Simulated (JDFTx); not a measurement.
## Run report: NiS, geometry relaxation (part 1 of 3)

NiS (P6₃/mmc, 4 atoms in the cell), computed with Kohn-Sham DFT of a periodic cell, LDA, PseudoDojo-SR-LDA-0.4.1-standard, spin-polarised (JDFTx 1.7.0 (patched build)).

The structure derives from an entry of the Crystallography Open Database.

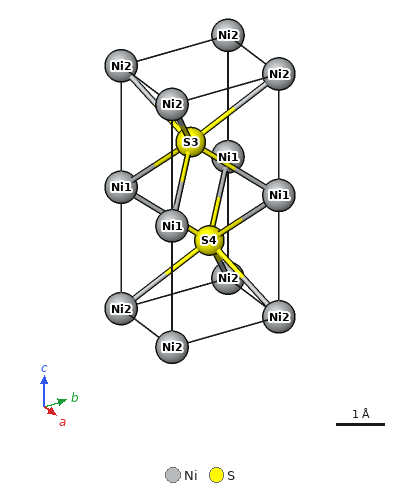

The input geometry (ball-and-stick view of the cell of the calculation, seen slightly off an axis; atoms are numbered from 1 in the order of the input). Near neighbours in the crystal (not all of them lie inside the picture): Ni has 6 S at 2.39 Å; S has 6 Ni at 2.39 Å.

**Summary**

- outcome: converged
- space group (tolerance 0.01 Å): P6₃/mmc (194)
- electrons treated: 48
- free energy: −9498.4193 eV
- Fermi energy: 14.548 eV
- gap on the k-point mesh: none (metallic)
- net moment of the cell: 0.00 μB
- integrated absolute moment: 0.00 μB
- pressure: 0.00 GPa
- final volume: 49.77 Å³
- largest force (length of the vector) at the end: under 0.001 eV/Å
- final cell: a = 3.369 Å, b = 3.369 Å, c = 5.064 Å, α = 90.00°, β = 90.00°, γ = 120.00°
- hardware: 2 threads of Arm Neoverse V2, 24 GiB of memory available, shared host

**Notes**

The settings depart from the standard set-up of this series, which can bear on the numbers. Points of doubt noted for this run: coarse mesh.

**Input**
```
include NiS.lattice
coords-type Lattice
include NiS.ionpos

ion-species pseudo/Ni.upf
ion-species pseudo/S.upf
elec-cutoff 49 392
elec-ex-corr lda-PW
kpoint-folding 4 4 2
elec-smearing Fermi 0.0018374661
elec-n-bands 33
spintype z-spin
initial-magnetic-moments Ni 1 1
elec-initial-magnetization 2 no
electronic-SCF nIterations 100 energyDiffThreshold 1e-09
electronic-minimize nIterations 30 energyDiffThreshold 1e-7
forces-output-coords Cartesian
lattice-minimize nIterations 40 energyDiffThreshold 1e-6

dump-name run.$VAR
dump End Ecomponents EigStats BandEigs Kpoints Forces Stress ElecDensity Dtot
```

**File NiS.lattice**
```
lattice \
    6.4723119768    -3.2361559884     0.0000000000 \
    0.0000000000     5.6051865932     0.0000000000 \
    0.0000000000     0.0000000000    10.0911375055
```

**File NiS.ionpos**
```
ion Ni     0.0000000000     0.0000000000     0.5000000000 1
ion Ni     0.0000000000     0.0000000000     0.0000000000 1
ion S      0.6666666667     0.3333333333     0.7500000000 1
ion S      0.3333333333     0.6666666667     0.2500000000 1
```

Run as:
```bash
jdftx -c 2 -i NiS.in -o NiS.out
```

**The program's output**
```
*************** JDFTx 1.7.0 (patched build) ***************

Input parsed successfully to the following command list (including defaults):
[... the input with its defaults ...]

---------- Setting up symmetries ----------

Found 24 point-group symmetries of the bravais lattice
Found 24 space-group symmetries with basis
Applied RMS atom displacement 2.64231e-10 bohrs to make symmetries exact.

---------- Initializing the Grid ----------
R =
[      6.47231     -3.23616            0  ]
[            0      5.60519            0  ]
[            0            0      10.0911  ]
unit cell volume = 366.091
G =
[   0.970779    0.56048         -0  ]
[          0    1.12096          0  ]
[          0         -0   0.622644  ]
Minimum fftbox size, Smin = [  60  60  92  ]
Chosen fftbox size, S = [  60  60  96  ]

---------- Initializing tighter grid for wavefunction operations ----------
R =
[      6.47231     -3.23616            0  ]
[            0      5.60519            0  ]
[            0            0      10.0911  ]
unit cell volume = 366.091
G =
[   0.970779    0.56048         -0  ]
[          0    1.12096          0  ]
[          0         -0   0.622644  ]
Minimum fftbox size, Smin = [  44  44  64  ]
Chosen fftbox size, S = [  48  48  64  ]

---------- Exchange Correlation functional ----------
Initalized Slater LDA exchange.
Initalized Perdew-Wang LDA correlation.

---------- Setting up pseudopotentials ----------
Width of ionic core gaussian charges (only for fluid interactions / plotting) set to 0

Reading pseudopotential file 'pseudo/Ni.upf':
  'Ni' pseudopotential, 'SLA  PW   NOGX NOGC' functional
  Generated using ONCVPSP code by D. R. Hamann
  18 valence electrons, 4 orbitals, 6 projectors, 1001 radial grid points, with lMax = 2
    3S    l: 0   occupation:  2.0   eigenvalue: -4.060835
    3P    l: 1   occupation:  6.0   eigenvalue: -2.618750
    3D    l: 2   occupation:  8.0   eigenvalue: -0.335900
    4S    l: 0   occupation:  2.0   eigenvalue: -0.215335
  Core radius for overlap checks: 1.60 bohrs.

Reading pseudopotential file 'pseudo/S.upf':
  'S' pseudopotential, 'SLA  PW   NOGX NOGC' functional
  Generated using ONCVPSP code by D. R. Hamann
  6 valence electrons, 2 orbitals, 6 projectors, 1001 radial grid points, with lMax = 2
    3S    l: 0   occupation:  2.0   eigenvalue: -0.635064
    3P    l: 1   occupation:  4.0   eigenvalue: -0.261175
  Core radius for overlap checks: 1.67 bohrs.

Initialized 2 species with 4 total atoms.

Folded 1 k-points by 4x4x2 to 32 k-points.

---------- Setting up k-points, bands, fillings ----------
Reduced to 8 k-points under symmetry.
Computing the number of bands and number of electrons
Calculating initial fillings.
nElectrons:  48.000000   nBands: 33   nStates: 16

----- Setting up reduced wavefunction bases (one per k-point) -----
average nbasis = 6001.031 , ideal nbasis = 5997.604

---------- Setting up ewald sum ----------
Optimum gaussian width for ewald sums = 2.265148 bohr.
Real space sum over 1089 unit cells with max indices [  5  5  4  ]
Reciprocal space sum over 2873 terms with max indices [  6  6  8  ]

---------- Allocating electronic variables ----------
Initializing wave functions:  linear combination of atomic orbitals
Note: number of bands (33) exceeds available atomic orbitals (28)
Ni (M=1) pseudo-atom majority spin occupations:   s ( 1 0.5 )  p ( 3 )  d ( 5 )
Ni (M=1) pseudo-atom minority spin occupations:   s ( 1 0 )  p ( 3 )  d ( 4.5 )
S pseudo-atom occupations:   s ( 2 )  p ( 4 )
	FillingsUpdate:  mu: +1.467794987  nElectrons: 48.000000  magneticMoment: [ Abs: 0.18925  Tot: +0.18912 ]
LCAOMinimize: Iter:   0  F: -343.7249109629168515  |grad|_K:  2.063e-02  alpha:  1.000e+00
	FillingsUpdate:  mu: +1.414847399  nElectrons: 48.000000  magneticMoment: [ Abs: 0.21924  Tot: +0.21676 ]
LCAOMinimize: Iter:   1  F: -344.6746905830885339  |grad|_K:  1.787e-02  alpha:  1.326e-01  linmin: -4.528e-02  cgtest:  9.443e-01
LCAOMinimize: Encountered beta<0, resetting CG.
[... 65 lines of inner loops ...]
LCAOMinimize: Iter:  24  F: -348.8316357571837329  |grad|_K:  9.269e-06  alpha:  1.068e+00  linmin:  4.119e-04  cgtest: -1.540e-02
	FillingsUpdate:  mu: +0.525675659  nElectrons: 48.000000  magneticMoment: [ Abs: 1.10503  Tot: -1.09340 ]
LCAOMinimize: Iter:  25  F: -348.8316360023594029  |grad|_K:  3.591e-06  alpha:  3.272e-01  linmin: -5.604e-04  cgtest:  2.098e-02
LCAOMinimize: Converged (|Delta F|<1.000000e-06 for 2 iters).

--------- Lattice Minimization ---------

-------- Electronic minimization -----------
Will mix electronic density at each iteration.
	FillingsUpdate:  mu: +0.525675659  nElectrons: 48.000000  magneticMoment: [ Abs: 1.10503  Tot: -1.09340 ]
	FillingsUpdate:  mu: +0.515734254  nElectrons: 48.000000  magneticMoment: [ Abs: 1.10503  Tot: -1.09340 ]
SCF: Cycle:  0   F: -348.892420308246642   dF: -6.078e-02   |Residual|: 4.475e-01   |deigs|: 1.126e-01
	FillingsUpdate:  mu: +0.449029567  nElectrons: 48.000000  magneticMoment: [ Abs: 0.99170  Tot: -0.99170 ]
SCF: Cycle:  1   F: -348.814508590903358   dF: +7.791e-02   |Residual|: 3.761e-01   |deigs|: 8.735e-02
	FillingsUpdate:  mu: +0.480600287  nElectrons: 48.000000  magneticMoment: [ Abs: 0.76256  Tot: -0.76256 ]
SCF: Cycle:  2   F: -349.046910616089065   dF: -2.324e-01   |Residual|: 8.733e-02   |deigs|: 4.815e-02
	FillingsUpdate:  mu: +0.472639845  nElectrons: 48.000000  magneticMoment: [ Abs: 0.52804  Tot: -0.52709 ]
SCF: Cycle:  3   F: -349.052749559018764   dF: -5.839e-03   |Residual|: 2.436e-02   |deigs|: 9.020e-03
	FillingsUpdate:  mu: +0.470700345  nElectrons: 48.000000  magneticMoment: [ Abs: 0.36575  Tot: -0.36575 ]
SCF: Cycle:  4   F: -349.052937849076386   dF: -1.883e-04   |Residual|: 1.287e-02   |deigs|: 2.146e-03
	FillingsUpdate:  mu: +0.471096418  nElectrons: 48.000000  magneticMoment: [ Abs: 0.22624  Tot: -0.22602 ]
SCF: Cycle:  5   F: -349.052998369285604   dF: -6.052e-05   |Residual|: 8.068e-03   |deigs|: 7.958e-04
	FillingsUpdate:  mu: +0.471694444  nElectrons: 48.000000  magneticMoment: [ Abs: 0.15255  Tot: -0.15153 ]
SCF: Cycle:  6   F: -349.053045732214457   dF: -4.736e-05   |Residual|: 4.061e-03   |deigs|: 8.114e-04
	FillingsUpdate:  mu: +0.471720869  nElectrons: 48.000000  magneticMoment: [ Abs: 0.08878  Tot: -0.08701 ]
SCF: Cycle:  7   F: -349.053052777886251   dF: -7.046e-06   |Residual|: 2.344e-03   |deigs|: 3.418e-04
	FillingsUpdate:  mu: +0.471604985  nElectrons: 48.000000  magneticMoment: [ Abs: 0.02932  Tot: -0.02837 ]
SCF: Cycle:  8   F: -349.053056344198183   dF: -3.566e-06   |Residual|: 6.448e-04   |deigs|: 3.350e-04
	FillingsUpdate:  mu: +0.471583053  nElectrons: 48.000000  magneticMoment: [ Abs: 0.02014  Tot: -0.01895 ]
SCF: Cycle:  9   F: -349.053056960538811   dF: -6.163e-07   |Residual|: 4.051e-04   |deigs|: 5.838e-05
	FillingsUpdate:  mu: +0.471566154  nElectrons: 48.000000  magneticMoment: [ Abs: 0.01317  Tot: -0.01153 ]
SCF: Cycle: 10   F: -349.053057313454133   dF: -3.529e-07   |Residual|: 2.486e-04   |deigs|: 8.183e-05
	FillingsUpdate:  mu: +0.471559415  nElectrons: 48.000000  magneticMoment: [ Abs: 0.00672  Tot: -0.00572 ]
SCF: Cycle: 11   F: -349.053057464066114   dF: -1.506e-07   |Residual|: 8.824e-05   |deigs|: 5.878e-05
	FillingsUpdate:  mu: +0.471563992  nElectrons: 48.000000  magneticMoment: [ Abs: 0.00481  Tot: -0.00404 ]
SCF: Cycle: 12   F: -349.053057530797560   dF: -6.673e-08   |Residual|: 7.300e-05   |deigs|: 1.771e-05
	FillingsUpdate:  mu: +0.471560210  nElectrons: 48.000000  magneticMoment: [ Abs: 0.00333  Tot: -0.00276 ]
SCF: Cycle: 13   F: -349.053057561254093   dF: -3.046e-08   |Residual|: 4.465e-05   |deigs|: 2.959e-05
	FillingsUpdate:  mu: +0.471559866  nElectrons: 48.000000  magneticMoment: [ Abs: 0.00218  Tot: -0.00181 ]
SCF: Cycle: 14   F: -349.053057575917535   dF: -1.466e-08   |Residual|: 2.712e-05   |deigs|: 1.486e-05
	FillingsUpdate:  mu: +0.471559059  nElectrons: 48.000000  magneticMoment: [ Abs: 0.00086  Tot: -0.00073 ]
SCF: Cycle: 15   F: -349.053057582887277   dF: -6.970e-09   |Residual|: 1.050e-05   |deigs|: 1.061e-05
	FillingsUpdate:  mu: +0.471559700  nElectrons: 48.000000  magneticMoment: [ Abs: 0.00146  Tot: -0.00125 ]
SCF: Cycle: 16   F: -349.053057585626391   dF: -2.739e-09   |Residual|: 3.378e-05   |deigs|: 7.088e-06
	FillingsUpdate:  mu: +0.471559720  nElectrons: 48.000000  magneticMoment: [ Abs: 0.00106  Tot: -0.00090 ]
SCF: Cycle: 17   F: -349.053057587279170   dF: -1.653e-09   |Residual|: 2.674e-05   |deigs|: 9.552e-06
	FillingsUpdate:  mu: +0.471559540  nElectrons: 48.000000  magneticMoment: [ Abs: 0.00069  Tot: -0.00059 ]
SCF: Cycle: 18   F: -349.053057588044453   dF: -7.653e-10   |Residual|: 1.497e-05   |deigs|: 5.928e-06
	FillingsUpdate:  mu: +0.471559446  nElectrons: 48.000000  magneticMoment: [ Abs: 0.00020  Tot: -0.00017 ]
SCF: Cycle: 19   F: -349.053057588475838   dF: -4.314e-10   |Residual|: 1.977e-06   |deigs|: 5.095e-06
SCF: Converged (|Delta E|<1.000000e-09 for 2 iters).

Setting wave functions to eigenvectors of Hamiltonian
# Lattice vectors:
R =
[      6.47231     -3.23616            0  ]
[            0      5.60519            0  ]
[            0            0      10.0911  ]
unit cell volume = 366.091

# Strain tensor in Cartesian coordinates:
[            0            0            0  ]
[            0            0            0  ]
[            0            0            0  ]

# Stress tensor in Cartesian coordinates [Eh/a0^3]:
[  0.000365786            0            0  ]
[            0  0.000365786            0  ]
[            0            0  0.000505564  ]

# Ionic positions in lattice coordinates:
ion Ni   0.000000000000000   0.000000000000000   0.500000000000000 1
ion Ni   0.000000000000000   0.000000000000000   0.000000000000000 1
ion S   0.666666666666667   0.333333333333333   0.750000000000000 1
ion S   0.333333333333333   0.666666666666667   0.250000000000000 1

# Forces in Cartesian coordinates:
force Ni   0.000000000000000   0.000000000000000   0.000000000000000 1
force Ni  -0.000000000000000  -0.000000000000000   0.000000000000000 1
force S   0.000000000000000  -0.000000000000000   0.000000000000000 1
force S   0.000000000000000  -0.000000000000000   0.000000000000000 1

# Energy components:
   Eewald =     -206.2014398930958237
       EH =      127.3206767075902803
     Eloc =     -345.0052007600730803
      Enl =      -50.7923310819939218
      Exc =      -48.7196634637289776
 Exc_core =        8.4449650584302969
       KE =      165.9011842576927052
-------------------------------------
     Etot =     -349.0518091751785619
       TS =        0.0012484132972979
-------------------------------------
        F =     -349.0530575884758377

LatticeMinimize: Iter:   0  F: -349.053057588475838  |grad|_K:  3.702e-02

#--- Lowdin population analysis ---
# oxidation-state Ni +0.617 +0.617
# magnetic-moments Ni -0.000 -0.000
# oxidation-state S -0.399 -0.399
# magnetic-moments S -0.000 -0.000

-------- Electronic minimization -----------
Will mix electronic density at each iteration.
	FillingsUpdate:  mu: +0.471559446  nElectrons: 48.000000  magneticMoment: [ Abs: 0.00021  Tot: -0.00017 ]
	FillingsUpdate:  mu: +0.477944101  nElectrons: 48.000000  magneticMoment: [ Abs: 0.00021  Tot: -0.00017 ]
SCF: Cycle:  0   F: -349.054361988708081   dF: -2.380e-05   |Residual|: 1.904e-03   |deigs|: 1.453e-05
	FillingsUpdate:  mu: +0.477736154  nElectrons: 48.000000  magneticMoment: [ Abs: 0.00020  Tot: -0.00017 ]
SCF: Cycle:  1   F: -349.054363418779587   dF: -1.430e-06   |Residual|: 2.209e-03   |deigs|: 2.763e-04
	FillingsUpdate:  mu: +0.477909933  nElectrons: 48.000000  magneticMoment: [ Abs: 0.00019  Tot: -0.00017 ]
SCF: Cycle:  2   F: -349.054367765403015   dF: -4.347e-06   |Residual|: 7.609e-04   |deigs|: 2.083e-04
	FillingsUpdate:  mu: +0.477970458  nElectrons: 48.000000  magneticMoment: [ Abs: 0.00016  Tot: -0.00016 ]
SCF: Cycle:  3   F: -349.054367919545200   dF: -1.541e-07   |Residual|: 3.043e-04   |deigs|: 7.276e-05
	FillingsUpdate:  mu: +0.477940977  nElectrons: 48.000000  magneticMoment: [ Abs: 0.00015  Tot: -0.00015 ]
SCF: Cycle:  4   F: -349.054367994132917   dF: -7.459e-08   |Residual|: 8.887e-05   |deigs|: 3.512e-05
	FillingsUpdate:  mu: +0.477925415  nElectrons: 48.000000  magneticMoment: [ Abs: 0.00012  Tot: -0.00012 ]
SCF: Cycle:  5   F: -349.054367991647439   dF: +2.485e-09   |Residual|: 1.025e-04   |deigs|: 1.902e-05
	FillingsUpdate:  mu: +0.477934842  nElectrons: 48.000000  magneticMoment: [ Abs: 0.00011  Tot: -0.00011 ]
SCF: Cycle:  6   F: -349.054368001201453   dF: -9.554e-09   |Residual|: 1.238e-05   |deigs|: 1.186e-05
	FillingsUpdate:  mu: +0.477934314  nElectrons: 48.000000  magneticMoment: [ Abs: 0.00010  Tot: -0.00010 ]
SCF: Cycle:  7   F: -349.054368001660009   dF: -4.586e-10   |Residual|: 7.048e-06   |deigs|: 2.018e-06
	FillingsUpdate:  mu: +0.477934324  nElectrons: 48.000000  magneticMoment: [ Abs: 0.00008  Tot: -0.00008 ]
SCF: Cycle:  8   F: -349.054368001917169   dF: -2.572e-10   |Residual|: 3.202e-06   |deigs|: 2.245e-06
SCF: Converged (|Delta E|<1.000000e-09 for 2 iters).

Setting wave functions to eigenvectors of Hamiltonian
LatticeMinimize: 	Wolfe criterion not satisfied: alpha: 1  (E-E0)/|gdotd0|: -0.956372  gdotd/gdotd0: 0.909211 (taking cubic step)
```
